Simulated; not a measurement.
## What a change does: geometry relaxation on CoSi2

System: CoSi2 (Fm-3m, 3 atoms in the cell).
Method of run A: Kohn-Sham DFT of a periodic cell, PBE with D4, built-in PAW, spin-polarised.

The structure derives from an entry of the Crystallography Open Database. Text and figures count atoms from 1; the logs count them from 0 in places.

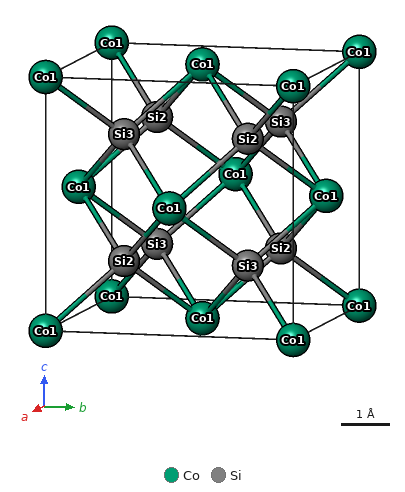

Fig. 1: The starting structure (ball-and-stick view of the cell 4 times as large as that of the calculation, set on its symmetry axes, seen slightly off an axis; atoms are numbered from 1 in the order of the input). An atom can appear more than once, as a periodic image.

### Input file, run A
```yaml
crystal:
  lattice:
    - [0.0, 2.678, 2.678]
    - [2.678, 0.0, 2.678]
    - [2.678, 2.678, 0.0]
  atoms:
    - { symbol: Co, position: [0.0, 0.0, 0.0], spin: 2.0 }
    - { symbol: Si, position: [0.75, 0.75, 0.75] }
    - { symbol: Si, position: [0.25, 0.25, 0.25] }
hamiltonian:
  xc: pbe
  pseudopotentials: { kind: paw }
  dispersion: d4
magnetization:
  spin_polarized: true
kpoints:
  mp_grid: { grid: [9, 9, 9] }
scf:
  occupations: { method: fermi_dirac, width: 0.05 }
output:
  forces: true
  stress: true
  write_density: true
  write_potential: true
  elf: true
  volumetric_format: npy
relax:
  f_tol: 0.01
  max_steps: 40
  cell: { stress_tol: 0.05 }
```

Launched with:
```bash
dft run input.yaml --threads 2 --pin off --max-ram 5632MiB --backend cpu --events-out ev --progress --plain --runs-dir out
```

Hardware: 2 threads of Intel Xeon @ 2.50GHz (Skylake/Cascade Lake), 16 GiB of memory available, shared host.

### Output, shortened to warnings, some set-up lines, iterations and results (run A)
```
WARN: the starting moments were not kept: the SCF closed with an absolute magnetisation of 1.1e-6 μB, where they sum to 2 μB in size (1 site). That is at most 0.1 of that sum. Measured as dr2_m measures the in/out step, that magnetisation stands 7.3e-13 eV from none, at or under the dr2_threshold of 1.0e-7 eV: it is no larger than a step whose dr2_m would equal this threshold. The system may hold …
Basis set: ecut = 420 eV, 749 PW (Γ), exchange–correlation on 54×54×54 points (8 copies of the dense FFT grid, shifted against one another)
Symmetry: 48 space group operations
k-points: 35 of 729
Initial density: superposition of atomic densities (chi_scale 0.1, normalization cell)
[...]
SCF iter   1: F=—  HF=-6398.197621 eV  |F-HF|=—  |Δ(HF+E_count)|=         —  Δρ=9.32e-2 (↑9.32e-2 ↓3.79e-2)  dr2=1.55e0  dr2_m=1.18e0  M=0.758 μB ∫|m|=1.420 μB  β_m=0.30  …
SCF iter   2: F=—  HF=-6397.990872 eV  |F-HF|=—  |Δ(HF+E_count)|=   2.07e-1  Δρ=6.34e-2 (↑4.53e-2 ↓6.34e-2)  dr2=8.85e-1  dr2_m=9.16e-1  M=0.686 μB ∫|m|=1.214 μB  β_m=0.50  …
SCF iter   3: F=—  HF=-6399.371609 eV  |F-HF|=—  |Δ(HF+E_count)|=    1.38e0  Δρ=5.90e-2 (↑3.59e-2 ↓5.90e-2)  dr2=7.89e-1  dr2_m=7.25e-1  M=0.513 μB ∫|m|=0.927 μB  β_m=0.23  …
SCF iter   4: F=—  HF=-6400.254569 eV  |F-HF|=—  |Δ(HF+E_count)|=   8.83e-1  Δρ=3.57e-2 (↑3.57e-2 ↓3.32e-2)  dr2=2.27e-1  dr2_m=3.82e-1  M=0.318 μB ∫|m|=0.622 μB  β_m=0.53  …
SCF iter   5: F=—  HF=-6400.385687 eV  |F-HF|=—  |Δ(HF+E_count)|=         —  Δρ=2.17e-2 (↑2.17e-2 ↓1.91e-2)  dr2=4.08e-1  dr2_m=1.46e-3  M=-0.002 μB ∫|m|=0.025 μB  β_m=0.61  …
[... 48 lines ...]
SCF iter   7: F=—  HF=-6400.570794 eV  |F-HF|=—  |Δ(HF+E_count)|=   3.16e-9  Δρ=8.48e-8 (↑8.48e-8 ↓8.45e-8)  dr2=9.78e-12  dr2_m=6.60e-18  M=-0.000 μB ∫|m|=0.000 μB  β_m=0.96 …
SCF iter   8: F=—  HF=-6400.570794 eV  |F-HF|=—  |Δ(HF+E_count)|=  1.82e-12  Δρ=4.41e-8 (↑4.40e-8 ↓4.41e-8)  dr2=2.70e-12  dr2_m=3.38e-19  M=-0.000 μB ∫|m|=0.000 μB  β_m=0.98 …
SCF iter   9: F=-6400.570794 eV  HF=-6400.570794 eV  |F-HF|=5.46e-12  |Δ(HF+E_count)|=  7.28e-12  Δρ=6.74e-8 (↑6.74e-8 ↓6.74e-8)  dr2=5.47e-12  dr2_m=2.61e-20  M=0.000 μB …
SCF 5 converged in 9 iterations: F = -6400.570794 eV  dr2 = 5.47e-12
relax step   5: F+E_penalty+E_count = -6400.57079446 eV  Δ(F+E_penalty+E_count) = +3.815e-4 eV  max|allowed force component| = 1.974e-16 eV/Å  Δτ_max = 0.0000 Å  P = -0.016 …
basis re-selected at this cell: Δ(F+E_penalty+E_count) = +3.815e-4 eV, ΔP = -0.016 GPa vs the last step (what re-selecting the basis moved, of the pressure what is left beyond the Pulay correction that the steps carried, after the strain that the cell walked since its last selection, with what the …
SCF converged after 9 iterations
Magnetization: 0.0000 μB (12.5000 up, 12.5000 down)
Absolute magnetization: 0.0000 μB (∫|ρ↑−ρ↓|, with the PAW one-centre terms)
Spin contamination: 0.0000 ħ² per cell (⟨S²⟩ above its minimum at these occupations)
Per-site moments (μB) at R_I (Å): [(5.517001530103514e-11, 0.9480454488870979), (-1.1919121153337704e-11, 0.9480454488870979), (-1.1919008312718927e-11, 0.9480454488870979)]
Free energy (F): -6400.570794 eV
Harris-Foulkes:  -6400.570794 eV  (|F-HF|=5.46e-12)
Internal energy: -6400.560705 eV  (E = F + TS)
E sigma→0 (E₀):  -6400.565750 eV
Entropy (-TS):   -0.010090 eV (-3.363 meV/atom)
Fermi energy:    13.297789 eV
--- Per-component energies (eV) ---
  E_band       = -274.824572
  E_kinetic    = 549.878518
  E_local      = -4065.224407  (includes V_loc(G=0)·N_el)
  E_nonlocal   = 501.632688
  E_hartree    = 1770.952156
  E_xc         = -274.968504
  E_vxc        = -306.411586  (∫ρ·V_xc dr)
  E_paw        = -2541.822241  (= ΣΔE_a)
  E_vpaw       = -496.604012  (= ΣTr[D̂ρ^β])
  E_aug_tail   = 0.000112  (compensation charges beyond the density's cutoff)
  E_ewald      = -2339.594325
  E_disp       = -1.414701  (pairwise vdW)
  E_smearing   = -0.010090  (= −TS)
  E_closure    = 0.000000  (closes the sum)
  Σ components = -6400.570794   (vs F -6400.570794, Δ=0.00e0)
--- Forces (eV/Å), atoms counted from 1 ---
  atom   1  Co    -0.00000000    -0.00000000     0.00000000
  atom   2  Si    -0.00000000    -0.00000000    -0.00000000
  atom   3  Si     0.00000000     0.00000000     0.00000000
  max |Σ_I F_I| component: 1.85e-17 eV/Å
--- Stress (GPa, compression-positive) ---
       -0.015916       0.000000      -0.000000
       -0.000000      -0.015916      -0.000000
       -0.000000      -0.000000      -0.015916
  P = ⅓ Tr σ = -0.0159 GPa (-0.159 kbar)
--- Relaxed structure (4 steps of the walk, 4 accepted, 1 SCFs on fresh bases) ---
  F+E_penalty+E_count = -6400.57079446 eV   max|allowed force component| = 1.974e-16 eV/Å   (the final SCF, on the basis selected at the relaxed cell)
[...]
```

The input of run B differs as follows (lines with − go, lines with + come):
```diff
-  dispersion: d4
+  dispersion: d3bj
-  write_density: true
-  write_potential: true
-  elf: true
-  volumetric_format: npy
```

What does this change do to the results?

The total energies belong to different models, so their difference says nothing on which is more stable or more accurate. The volume per atom goes from 12.46 to 12.44 Å³. The number of SCF iterations is the same.

### Output, shortened to warnings, some set-up lines, iterations and results (run B)
```
WARN: the starting moments were not kept: the SCF closed with an absolute magnetisation of 1.1e-6 μB, where they sum to 2 μB in size (1 site). That is at most 0.1 of that sum. Measured as dr2_m measures the in/out step, that magnetisation stands 8.2e-13 eV from none, at or under the dr2_threshold of 1.0e-7 eV: it is no larger than a step whose dr2_m would equal this threshold. The system may hold …
Basis set: ecut = 420 eV, 749 PW (Γ), exchange–correlation on 54×54×54 points (8 copies of the dense FFT grid, shifted against one another)
Symmetry: 48 space group operations
k-points: 35 of 729
Initial density: superposition of atomic densities (chi_scale 0.1, normalization cell)
[...]
SCF iter   1: F=—  HF=-6398.145481 eV  |F-HF|=—  |Δ(HF+E_count)|=         —  Δρ=9.32e-2 (↑9.32e-2 ↓3.79e-2)  dr2=1.55e0  dr2_m=1.18e0  M=0.758 μB ∫|m|=1.420 μB  β_m=0.30  …
SCF iter   2: F=—  HF=-6397.938732 eV  |F-HF|=—  |Δ(HF+E_count)|=   2.07e-1  Δρ=6.34e-2 (↑4.53e-2 ↓6.34e-2)  dr2=8.85e-1  dr2_m=9.16e-1  M=0.686 μB ∫|m|=1.214 μB  β_m=0.50  …
SCF iter   3: F=—  HF=-6399.319469 eV  |F-HF|=—  |Δ(HF+E_count)|=    1.38e0  Δρ=5.90e-2 (↑3.59e-2 ↓5.90e-2)  dr2=7.89e-1  dr2_m=7.25e-1  M=0.513 μB ∫|m|=0.927 μB  β_m=0.23  …
SCF iter   4: F=—  HF=-6400.202429 eV  |F-HF|=—  |Δ(HF+E_count)|=   8.83e-1  Δρ=3.57e-2 (↑3.57e-2 ↓3.32e-2)  dr2=2.27e-1  dr2_m=3.82e-1  M=0.318 μB ∫|m|=0.622 μB  β_m=0.53  …
SCF iter   5: F=—  HF=-6400.333546 eV  |F-HF|=—  |Δ(HF+E_count)|=         —  Δρ=2.17e-2 (↑2.17e-2 ↓1.91e-2)  dr2=4.08e-1  dr2_m=1.46e-3  M=-0.002 μB ∫|m|=0.025 μB  β_m=0.61  …
[... 48 lines ...]
SCF iter   7: F=—  HF=-6400.520582 eV  |F-HF|=—  |Δ(HF+E_count)|=   3.65e-9  Δρ=8.72e-8 (↑8.72e-8 ↓8.62e-8)  dr2=1.04e-11  dr2_m=9.59e-17  M=0.000 μB ∫|m|=0.000 μB  β_m=0.96  …
SCF iter   8: F=—  HF=-6400.520582 eV  |F-HF|=—  |Δ(HF+E_count)|=    0.00e0  Δρ=4.70e-8 (↑4.68e-8 ↓4.70e-8)  dr2=3.05e-12  dr2_m=2.40e-18  M=0.000 μB ∫|m|=0.000 μB  β_m=0.98  …
SCF iter   9: F=-6400.520582 eV  HF=-6400.520582 eV  |F-HF|=7.28e-12  |Δ(HF+E_count)|=  9.09e-12  Δρ=7.43e-8 (↑7.43e-8 ↓7.43e-8)  dr2=6.65e-12  dr2_m=1.84e-19  M=0.000 μB …
SCF 5 converged in 9 iterations: F = -6400.520582 eV  dr2 = 6.65e-12
relax step   5: F+E_penalty+E_count = -6400.52058202 eV  Δ(F+E_penalty+E_count) = +4.133e-4 eV  max|allowed force component| = 8.327e-17 eV/Å  Δτ_max = 0.0000 Å  P = -0.019 …
basis re-selected at this cell: Δ(F+E_penalty+E_count) = +4.133e-4 eV, ΔP = -0.017 GPa vs the last step (what re-selecting the basis moved, of the pressure what is left beyond the Pulay correction that the steps carried, after the strain that the cell walked since its last selection, with what the …
SCF converged after 9 iterations
Magnetization: 0.0000 μB (12.5000 up, 12.5000 down)
Absolute magnetization: 0.0000 μB (∫|ρ↑−ρ↓|, with the PAW one-centre terms)
Spin contamination: 0.0000 ħ² per cell (⟨S²⟩ above its minimum at these occupations)
Per-site moments (μB) at R_I (Å): [(1.55557222100424e-10, 0.9475330582695043), (-2.661488884425912e-11, 0.9475330582695043), (-2.6614843965792386e-11, 0.9475330582695045)]
Free energy (F): -6400.520582 eV
Harris-Foulkes:  -6400.520582 eV  (|F-HF|=7.28e-12)
Internal energy: -6400.510494 eV  (E = F + TS)
E sigma→0 (E₀):  -6400.515538 eV
Entropy (-TS):   -0.010088 eV (-3.363 meV/atom)
Fermi energy:    13.324468 eV
--- Per-component energies (eV) ---
  E_band       = -274.266265
  E_kinetic    = 550.019891
  E_local      = -4063.373047  (includes V_loc(G=0)·N_el)
  E_nonlocal   = 501.658871
  E_hartree    = 1770.277334
  E_xc         = -275.020402
  E_vxc        = -306.480643  (∫ρ·V_xc dr)
  E_paw        = -2541.847046  (= ΣΔE_a)
  E_vpaw       = -496.645897  (= ΣTr[D̂ρ^β])
  E_aug_tail   = 0.000109  (compensation charges beyond the density's cutoff)
  E_ewald      = -2340.859490
  E_disp       = -1.366714  (pairwise vdW)
  E_smearing   = -0.010088  (= −TS)
  E_closure    = -0.000000  (closes the sum)
  Σ components = -6400.520582   (vs F -6400.520582, Δ=0.00e0)
--- Forces (eV/Å), atoms counted from 1 ---
  atom   1  Co    -0.00000000    -0.00000000     0.00000000
  atom   2  Si    -0.00000000    -0.00000000    -0.00000000
  atom   3  Si     0.00000000     0.00000000    -0.00000000
  max |Σ_I F_I| component: 4.63e-17 eV/Å
--- Stress (GPa, compression-positive) ---
       -0.019470      -0.000000      -0.000000
       -0.000000      -0.019470      -0.000000
       -0.000000      -0.000000      -0.019470
  P = ⅓ Tr σ = -0.0195 GPa (-0.195 kbar)
--- Relaxed structure (4 steps of the walk, 4 accepted, 1 SCFs on fresh bases) ---
  F+E_penalty+E_count = -6400.52058202 eV   max|allowed force component| = 8.327e-17 eV/Å   (the final SCF, on the basis selected at the relaxed cell)
[...]
```

### The two runs side by side

| quantity | run A | run B |
| --- | --- | --- |
| outcome | converged | converged |
| free energy per atom (eV) | −2133.5236 | −2133.5069 |
| energy per atom, smearing taken to zero (eV) | −2133.5219 | −2133.5052 |
| gap on the mesh (eV) | 0.00 | – |
| net moment of the cell (μB) | 0.00 | 0.00 |
| absolute moment of the cell (μB) | 0.00 | 0.00 |
| pressure (GPa) | −0.02 | −0.02 |
| volume per atom (Å³) | 12.46 | 12.44 |
| largest force (eV/Å) | 0.000 | 0.000 |
| SCF iterations | 48 | 48 |
| irreducible k-points | 35 | 35 |
| wall time (shared host) | 11 s | 9.4 s |

For both runs: Warnings: starting moments were lost or changed.
